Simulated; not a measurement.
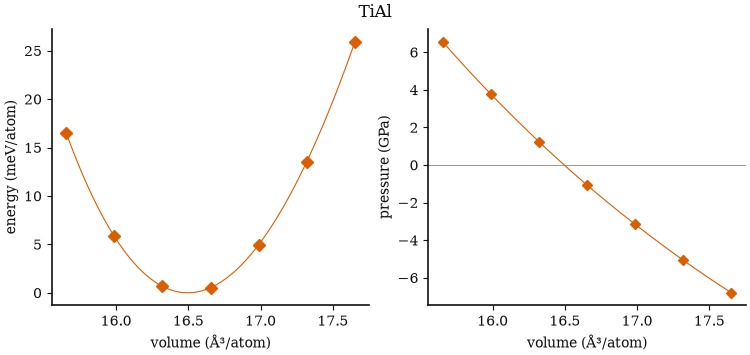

Plotted: energy and pressure against volume for TiAl, space group P-6m2 (No. 187).

Cell as given: a = 2.867 Å, b = 2.867 Å, c = 4.678 Å, α = 90.00°, β = 90.00°, γ = 120.00°; 2 atoms.

Computed with an electronic-structure code: plane-wave DFT, no spin polarisation; energies at scaled volumes of the given cell, shape and fractions fixed, counted from the fit's minimum, third-order Birch-Murnaghan fit. Level: r2SCAN.

k mesh 11×11×6; occupations Fermi–Dirac; smearing width 0.05 eV; potentials built-in PAW; wave cutoff 500 eV; density cutoff 2000 eV.

What equilibrium volume and bulk modulus follow from the curve?

Answer. A third-order Birch–Murnaghan fit gives V0 = 16.50 Å³/atom, B0 = 114 GPa and B′ = 3.7.

Read off the course of the pressure.

Answer. It falls from 6.55 GPa at volume 15.65 Å³/atom to −6.80 GPa at 17.65 Å³/atom, and changes sign near 16.50 Å³/atom.

Note: the atomic fractions, and in a volume scan the shape, are frozen while scaling, which makes layered, chain and framework solids too stiff.

Cost: the r2SCAN equation of state behind this (2 atoms in its input) took 24 s of wall time on 2 threads of Arm Neoverse V1. The host was shared with other jobs. The program was a development build.
